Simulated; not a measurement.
# Geometry relaxation of Al2GaN3 (part 2 of 2)

Continued. System: Al2GaN3 (Cm, 12 atoms in the cell). Method: DFT, r2SCAN+rVV10, plane waves, PAW, no spin polarisation; cutoff 500 eV, 8×8×4 k-mesh, Fermi–Dirac smearing of 0.03 eV. The structure derives from a Materials Project entry. The geometry comes from this level: PBEsol.

Geometry of the input (Å; fractional positions):
```
5.7432  -1.5679  0.0009
5.7432  1.5679  0.0009
-1.8962  0.0000  7.1753
Al 0.9442  0.9442  0.3892
Al 0.8889  0.8889  0.7767
Al 0.2231  0.2231  0.4445
Al 0.5540  0.5540  0.1130
Ga 0.2771  0.2771  0.0576
Ga 0.6097  0.6097  0.7218
N  0.1476  0.1476  0.1850
N  0.4816  0.4816  0.8524
N  0.8183  0.8183  0.5151
N  0.7644  0.7644  0.9017
N  0.0953  0.0953  0.5647
N  0.4310  0.4310  0.2430
```

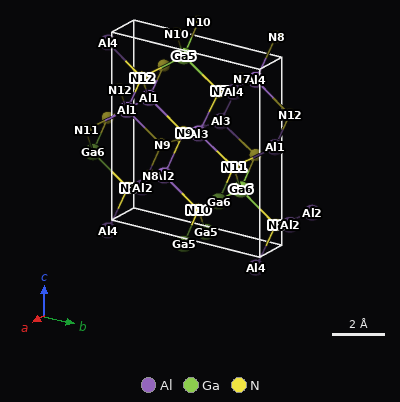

**Figure 1.** The geometry at step 3 of the log (ball-and-stick view of the reduced cell, seen slightly off an axis; neighbours outside the cell are drawn fainter; atoms are numbered from 1 in the order of the input).

Output, continued:
```
--- Per-component energies (eV) ---
  E_band       = -3.109255
  E_kinetic    = 1137.061012
  E_local      = -5889.593256  (includes V_loc(G=0)·N_el)
  E_nonlocal   = 1169.863240
  E_hartree    = 2650.069162
  E_xc         = -634.130284
  E_vxc        = -763.396533  (∫ρ·V_xc dr)
  E_paw        = -6684.311354  (= ΣΔE_a)
  E_vpaw       = -998.466592  (= ΣTr[D̂ρ^β])
  E_aug_tail   = 0.000049  (compensation charges beyond the density's cutoff)
  E_vtau       = 41.284674  (kinetic-family band-sum trace: ∫τ·v_τ [+ j·A + Jᵃ·Aᵃ] dr)
  E_ewald      = -3808.666021
  E_core_change = -1.723959  (= ΣΔE_core)
  E_smearing   = -0.000000  (= −TS)
  E_closure    = 0.000000  (closes the sum)
  Σ components = -12061.431411   (vs F -12061.431411, Δ=0.00e0)
--- Forces (eV/Å), atoms counted from 1 ---
  atom   1  Al     0.00003026    -0.00000000     0.00034299
  atom   2  Al    -0.00102809     0.00000000    -0.00004157
  atom   3  Al     0.00129570     0.00000000     0.00112201
  atom   4  Al     0.00102411     0.00000000    -0.00103739
  atom   5  Ga    -0.00131223    -0.00000000    -0.00056776
  atom   6  Ga     0.00105610    -0.00000000     0.00070421
  atom   7  N     -0.00091161    -0.00000000    -0.00019851
  atom   8  N     -0.00102794    -0.00000000     0.00077614
  atom   9  N     -0.00014114    -0.00000000    -0.00040303
  atom  10  N      0.00123520     0.00000000    -0.00085509
  atom  11  N     -0.00046886     0.00000000    -0.00125259
  atom  12  N      0.00024811     0.00000000     0.00140978
  max |Σ_I F_I| component: 8.14e-7 eV/Å
--- Stress (GPa, compression-positive) ---
        0.016222       0.000000      -0.005128
        0.000000       0.005552      -0.000000
       -0.005182      -0.000000       0.013030
  P = ⅓ Tr σ = 0.0116 GPa (0.116 kbar)
--- Band table (eV; the first three rows and the last of 78) ---
  k-point 0: bands = ["-8.4445", "-7.4420", "-7.1160", "-6.9095", "-6.7107", "-6.3745", "-5.4755", "-5.4080", "-5.3869", "-5.2994", "-5.2393", "-5.2362", "-5.2094", "-4.8003", "-4.7430", "-4.4706", "1.3383", "2.1705", "2.6241", "3.3262", "3.4907", "5.0404", "5.0852", "6.0459", "6.0957", "6.6092", "6.6613", "6.8109", "6.8766", "6.8995", "6.9796", "7.7965", "7.8460", "7.8687", "11.7518", "13.6367", "13.8830", "14.4583", "14.5711", "14.7881", "16.9887", "17.3602", "17.9222", "18.2090", "18.7987", "19.3071"]
  k-point 1: bands = ["-8.3408", "-7.6595", "-7.1310", "-6.8804", "-6.7273", "-6.2808", "-5.4756", "-5.4092", "-5.3869", "-5.3153", "-5.2392", "-5.2344", "-5.2093", "-4.7692", "-4.7441", "-4.4058", "1.5017", "1.8100", "2.4614", "2.7412", "4.5021", "4.9213", "5.7801", "6.0369", "6.2283", "6.4347", "6.4598", "6.5019", "6.7652", "7.0599", "7.2297", "7.2379", "7.7409", "7.8293", "12.3052", "13.4385", "13.8681", "14.0420", "14.9099", "15.5640", "16.8562", "17.1968", "17.9082", "18.1568", "18.4526", "18.9862"]
  k-point 2: bands = ["-8.0929", "-8.0010", "-7.1368", "-6.8647", "-6.7382", "-6.2094", "-5.4757", "-5.4082", "-5.3869", "-5.3323", "-5.2392", "-5.2311", "-5.2092", "-4.7594", "-4.7316", "-4.3332", "1.4710", "1.9819", "2.1358", "2.3436", "5.3752", "5.5381", "5.8551", "6.0996", "6.1147", "6.2104", "6.2452", "6.5120", "6.5142", "6.5324", "7.3183", "7.4150", "7.5449", "7.7610", "13.1653", "13.2050", "13.6580", "13.7137", "15.5618", "15.8260", "16.9667", "17.3300", "17.5628", "17.8459", "18.0614", "18.3636"]
  k-point 77: bands = ["-7.8567", "-7.5316", "-7.4942", "-7.1924", "-6.7464", "-6.3283", "-5.4757", "-5.3890", "-5.3864", "-5.3065", "-5.2513", "-5.2395", "-5.2089", "-5.1530", "-4.6327", "-4.3520", "2.4486", "2.6335", "3.3827", "3.5357", "4.0058", "4.2414", "4.3244", "4.6853", "5.7853", "5.9342", "6.8596", "6.9716", "7.0094", "7.0703", "7.1199", "7.2162", "7.5973", "7.6753", "13.6396", "13.7440", "14.2128", "14.5250", "15.1388", "15.2189", "15.8145", "16.4668", "18.1774", "18.5170", "18.7042", "18.7825"]
--- Relaxed structure (3 steps of the walk, 3 accepted, 1 SCFs on fresh bases) ---
  F+E_penalty+E_count = -12061.43141090 eV   max|allowed force component| = 1.410e-3 eV/Å   (the final SCF, on the basis selected at the relaxed cell)
  cell:  # Å, volume = 128.1954 Å³
    - [5.728956944362922, -1.563376170913356, 0.000191996081199217]
    - [5.728956944362922, 1.563376170913356, 0.000191996081199217]
    - [-1.8924034627964503, 0.0, 7.156480927504449]
  atoms:
    - { symbol: Al, position: [0.9441942726485554, 0.9441942726485554, 0.38926401055827614] }
    - { symbol: Al, position: [0.8889069889806294, 0.8889069889806294, 0.7767336698347317] }
    - { symbol: Al, position: [0.2230292505829067, 0.2230292505829067, 0.44448562671466274] }
    - { symbol: Al, position: [0.5540208378263228, 0.5540208378263228, 0.11314652889763069] }
    - { symbol: Ga, position: [0.27715072270851576, 0.27715072270851576, 0.0575982644001269] }
    - { symbol: Ga, position: [0.6096582671270072, 0.6096582671270072, 0.7217737197475497] }
    - { symbol: N, position: [0.14754914493231247, 0.14754914493231247, 0.18502711831839003] }
    - { symbol: N, position: [0.4815471928806123, 0.4815471928806123, 0.8526342950362459] }
    - { symbol: N, position: [0.8183221964839744, 0.8183221964839744, 0.5150595434113828] }
    - { symbol: N, position: [0.7645631811595351, 0.7645631811595351, 0.9015007575132745] }
    - { symbol: N, position: [0.0952331435204986, 0.0952331435204986, 0.5643552720463524] }
    - { symbol: N, position: [0.43118980104912924, 0.43118980104912924, 0.2432221835213752] }
```

File rho_z.tsv:
```
# z_ang	rho[e/angstrom^3]
# format = dft-planar-average/11
# lattice	5.728956944	-1.563376171	0.000191996
# lattice	5.728956944	1.563376171	0.000191996
# lattice	-1.892403463	0.000000000	7.156480928
# sites	12
# site	13	10.081852109	0.000000000	2.786123031
# site	13	8.715126248	0.000000000	5.559021027
# site	13	1.714303809	0.000000000	3.181038552
# site	13	6.133804169	0.000000000	0.809943716
# site	31	3.066569960	0.000000000	0.412307304
# site	31	5.619524840	0.000000000	5.165593963
# site	7	1.340459438	0.000000000	1.324199701
# site	7	3.903998177	0.000000000	6.102045981
# site	7	8.401564797	0.000000000	3.686328028
# site	7	7.054295937	0.000000000	6.451866564
# site	7	0.023185287	0.000000000	4.038834310
# site	7	4.480261108	0.000000000	1.740780491
0.000000	4.208272e-1
0.115663	5.766391e-1
0.231327	8.146215e-1
0.346990	1.028755e0
0.462654	1.078643e0
0.578317	9.342177e-1
0.693981	7.115839e-1
0.809644	5.444164e-1
0.925307	4.771498e-1
1.040971	4.812958e-1
1.156634	5.153150e-1
1.272298	5.546788e-1
1.387961	5.890478e-1
1.503625	6.101888e-1
1.619288	6.093982e-1
1.734952	5.842227e-1
1.850615	5.408969e-1
1.966278	4.870755e-1
2.081942	4.262379e-1
2.197605	3.613586e-1
2.313269	2.990962e-1
2.428932	2.466731e-1
2.544596	2.075270e-1
2.660259	1.822807e-1
2.775922	1.712555e-1
2.891586	1.749986e-1
3.007249	1.941133e-1
3.122913	2.290768e-1
3.238576	2.802432e-1
3.354240	3.461238e-1
3.469903	4.203120e-1
3.585566	4.930358e-1
3.701230	5.559095e-1
3.816893	6.025726e-1
3.932557	6.265290e-1
4.048220	6.227001e-1
4.163884	5.923625e-1
4.279547	5.439695e-1
4.395210	4.874415e-1
4.510874	4.302393e-1
4.626537	3.810030e-1
4.742201	3.549501e-1
4.857864	3.772776e-1
4.973528	4.820536e-1
5.089191	6.857225e-1
5.204855	9.303961e-1
5.320518	1.077190e0
5.436181	1.023864e0
5.551845	8.208725e-1
5.667508	6.129857e-1
5.783172	4.957435e-1
5.898835	4.714386e-1
6.014499	4.995213e-1
6.130162	5.445714e-1
6.245825	5.876419e-1
6.361489	6.181548e-1
6.477152	6.276316e-1
6.592816	6.114110e-1
6.708479	5.725532e-1
6.824143	5.200284e-1
6.939806	4.626811e-1
7.055469	4.081270e-1
7.171133	3.677399e-1
7.286796	3.615900e-1
```

File v_z.tsv:
```
# z_ang	v_es[eV]	v_tot[eV]
# format = dft-planar-average/11
# xc	r2scan
# density_cutoff_ev	2500
# datasets	Al=:simpson_from_first_knot:soft:shift=0	Ga=:simpson_from_first_knot:soft:shift=0	N=:simpson_from_first_knot:soft:shift=0
# lattice	5.728956944	-1.563376171	0.000191996
# lattice	5.728956944	1.563376171	0.000191996
# lattice	-1.892403463	0.000000000	7.156480928
# sites	12
# site	13	10.081852109	0.000000000	2.786123031
# site	13	8.715126248	0.000000000	5.559021027
# site	13	1.714303809	0.000000000	3.181038552
# site	13	6.133804169	0.000000000	0.809943716
# site	31	3.066569960	0.000000000	0.412307304
# site	31	5.619524840	0.000000000	5.165593963
# site	7	1.340459438	0.000000000	1.324199701
# site	7	3.903998177	0.000000000	6.102045981
# site	7	8.401564797	0.000000000	3.686328028
# site	7	7.054295937	0.000000000	6.451866564
# site	7	0.023185287	0.000000000	4.038834310
# site	7	4.480261108	0.000000000	1.740780491
0.000000	5.998522e0	-4.059776e0
0.115663	5.294420e0	-4.598980e0
0.231327	4.616845e0	-5.352292e0
0.346990	4.139853e0	-6.024321e0
0.462654	3.876882e0	-6.592396e0
0.578317	3.758953e0	-7.090438e0
0.693981	3.607184e0	-7.615668e0
0.809644	3.324399e0	-8.298029e0
0.925307	2.976081e0	-8.964706e0
1.040971	2.622886e0	-9.586207e0
1.156634	2.260207e0	-1.010721e1
1.272298	1.965770e0	-1.047997e1
1.387961	1.857702e0	-1.064117e1
1.503625	2.032193e0	-1.042172e1
1.619288	2.568330e0	-9.801760e0
1.734952	3.418267e0	-8.763932e0
1.850615	4.383865e0	-7.495525e0
1.966278	5.252205e0	-6.261885e0
2.081942	5.885932e0	-5.207447e0
2.197605	6.235423e0	-4.418900e0
2.313269	6.357743e0	-3.859671e0
2.428932	6.287259e0	-3.488787e0
2.544596	5.991834e0	-3.543088e0
2.660259	5.553921e0	-3.994465e0
2.775922	5.165067e0	-4.498118e0
2.891586	4.911143e0	-5.025198e0
3.007249	4.732029e0	-5.579588e0
3.122913	4.460549e0	-6.235501e0
3.238576	3.993060e0	-7.097280e0
3.354240	3.414331e0	-8.085872e0
3.469903	2.775221e0	-9.104671e0
3.585566	2.130487e0	-1.003293e1
3.701230	1.623218e0	-1.075739e1
3.816893	1.400160e0	-1.110044e1
3.932557	1.574734e0	-1.090382e1
4.048220	2.206729e0	-1.020021e1
4.163884	3.221939e0	-9.035674e0
4.279547	4.406604e0	-7.565054e0
4.395210	5.482499e0	-6.156311e0
4.510874	6.238292e0	-5.063363e0
4.626537	6.589946e0	-4.349898e0
4.742201	6.577950e0	-3.977303e0
4.857864	6.249366e0	-3.943485e0
4.973528	5.624308e0	-4.288444e0
5.089191	4.900587e0	-4.975447e0
5.204855	4.328868e0	-5.686395e0
5.320518	3.978082e0	-6.279377e0
5.436181	3.824416e0	-6.805949e0
5.551845	3.760155e0	-7.245520e0
5.667508	3.601589e0	-7.812303e0
5.783172	3.311960e0	-8.477737e0
5.898835	2.936734e0	-9.169190e0
6.014499	2.470113e0	-9.884975e0
6.130162	2.000287e0	-1.047088e1
6.245825	1.690463e0	-1.084520e1
6.361489	1.667449e0	-1.085003e1
6.477152	2.035453e0	-1.039588e1
6.592816	2.823821e0	-9.494061e0
6.708479	3.893750e0	-8.198069e0
6.824143	5.001154e0	-6.778337e0
6.939806	5.906686e0	-5.547370e0
7.055469	6.461691e0	-4.652573e0
7.171133	6.630506e0	-4.113853e0
7.286796	6.469448e0	-3.903088e0
```

Trajectory as extended XYZ (Å, eV, eV/Å), 4 frames, from step=1 to step=4:
```
12
Lattice="5.7432 -1.5679 0.0009 5.7432 1.5679 0.0009 -1.8962 0.0000 7.1753" Properties=species:S:1:pos:R:3:forces:R:3 step=1 energy=-12061.42578 pressure_GPa=-1.64
Al   10.1075    0.0000    2.7946    0.0168   0.0000   0.0001
Al    8.7378    0.0000    5.5747   -0.0265   0.0000   0.0243
Al    1.7202    0.0000    3.1899   -0.0325   0.0000   0.0011
Al    6.1497    0.0000    0.8120   -0.0066   0.0000   0.0062
Ga    3.0734    0.0000    0.4140    0.0049   0.0000  -0.0203
Ga    5.6340    0.0000    5.1802    0.0206   0.0000   0.0036
N     1.3447    0.0000    1.3277   -0.0327   0.0000   0.0181
N     3.9160    0.0000    6.1175   -0.0426   0.0000   0.0198
N     8.4230    0.0000    3.6972    0.0046   0.0000   0.0021
N     7.0704    0.0000    6.4716    0.0517   0.0000  -0.0292
N     0.0238    0.0000    4.0521    0.0018   0.0000  -0.0607
N     4.4900    0.0000    1.7443    0.0405   0.0000   0.0349
12
Lattice="5.7358 -1.5652 0.0001 5.7358 1.5652 0.0001 -1.8947 0.0000 7.1652" Properties=species:S:1:pos:R:3:forces:R:3 step=2 energy=-12061.43048 pressure_GPa=-0.74
Al   10.0937    0.0000    2.7893    0.0129   0.0000  -0.0004
Al    8.7257    0.0000    5.5654   -0.0160   0.0000   0.0151
Al    1.7168    0.0000    3.1851   -0.0190   0.0000   0.0003
Al    6.1415    0.0000    0.8104   -0.0047   0.0000   0.0048
Ga    3.0698    0.0000    0.4129    0.0022   0.0000  -0.0097
Ga    5.6260    0.0000    5.1721    0.0121   0.0000  -0.0002
N     1.3427    0.0000    1.3257   -0.0187   0.0000   0.0089
N     3.9095    0.0000    6.1087   -0.0231   0.0000   0.0113
N     8.4115    0.0000    3.6907    0.0038   0.0000   0.0016
N     7.0616    0.0000    6.4605    0.0283   0.0000  -0.0179
N     0.0231    0.0000    4.0452    0.0014   0.0000  -0.0345
N     4.4849    0.0000    1.7418    0.0208   0.0000   0.0206
12
Lattice="5.7290 -1.5634 0.0002 5.7290 1.5634 0.0002 -1.8924 0.0000 7.1565" Properties=species:S:1:pos:R:3:forces:R:3 step=3 energy=-12061.43180 pressure_GPa=0.01
Al   10.0819    0.0000    2.7861    0.0000   0.0000   0.0003
Al    8.7151    0.0000    5.5590   -0.0010   0.0000  -0.0001
Al    1.7143    0.0000    3.1810    0.0013   0.0000   0.0011
Al    6.1338    0.0000    0.8099    0.0010   0.0000  -0.0011
Ga    3.0666    0.0000    0.4123   -0.0013   0.0000  -0.0005
Ga    5.6195    0.0000    5.1656    0.0010   0.0000   0.0007
N     1.3405    0.0000    1.3242   -0.0009   0.0000  -0.0002
N     3.9040    0.0000    6.1020   -0.0010   0.0000   0.0008
N     8.4016    0.0000    3.6863   -0.0001   0.0000  -0.0004
N     7.0543    0.0000    6.4519    0.0012   0.0000  -0.0008
N     0.0232    0.0000    4.0388   -0.0005   0.0000  -0.0012
N     4.4803    0.0000    1.7408    0.0002   0.0000   0.0014
12
Lattice="5.7290 -1.5634 0.0002 5.7290 1.5634 0.0002 -1.8924 0.0000 7.1565" Properties=species:S:1:pos:R:3:forces:R:3 step=4 energy=-12061.43141 pressure_GPa=0.01
Al   10.0819    0.0000    2.7861    0.0000   0.0000   0.0003
Al    8.7151    0.0000    5.5590   -0.0010   0.0000   0.0000
Al    1.7143    0.0000    3.1810    0.0013   0.0000   0.0011
Al    6.1338    0.0000    0.8099    0.0010   0.0000  -0.0010
Ga    3.0666    0.0000    0.4123   -0.0013   0.0000  -0.0006
Ga    5.6195    0.0000    5.1656    0.0011   0.0000   0.0007
N     1.3405    0.0000    1.3242   -0.0009   0.0000  -0.0002
N     3.9040    0.0000    6.1020   -0.0010   0.0000   0.0008
N     8.4016    0.0000    3.6863   -0.0001   0.0000  -0.0004
N     7.0543    0.0000    6.4519    0.0012   0.0000  -0.0009
N     0.0232    0.0000    4.0388   -0.0005   0.0000  -0.0013
N     4.4803    0.0000    1.7408    0.0002   0.0000   0.0014
```

Results in brief:

```json
{"quantity": "outcome", "value": "converged"}
{"quantity": "space group (tolerance 0.01 Å)", "value": "Cm (8)"}
{"quantity": "electrons treated", "value": "68"}
{"quantity": "free energy", "value": "−12061.4314 eV"}
{"quantity": "Fermi energy", "value": "9.832 eV"}
{"quantity": "gap on the k-point mesh", "value": "3.88 eV"}
{"quantity": "pressure", "value": "0.01 GPa"}
{"quantity": "final volume", "value": "128.20 Å³"}
{"quantity": "largest force (length of the vector) at the end", "value": "0.002 eV/Å"}
{"quantity": "final cell", "value": "a = 5.938 Å, b = 5.938 Å, c = 7.402 Å, α = 104.28°, β = 104.28°, γ = 30.53°"}
{"quantity": "hardware", "value": "4 threads of Arm Neoverse V2, 24 GiB of memory available, shared host"}
{"quantity": "wall time", "value": "2 min (CPU time 7.7 min)"}
{"quantity": "peak memory", "value": "1.3 GiB"}
```
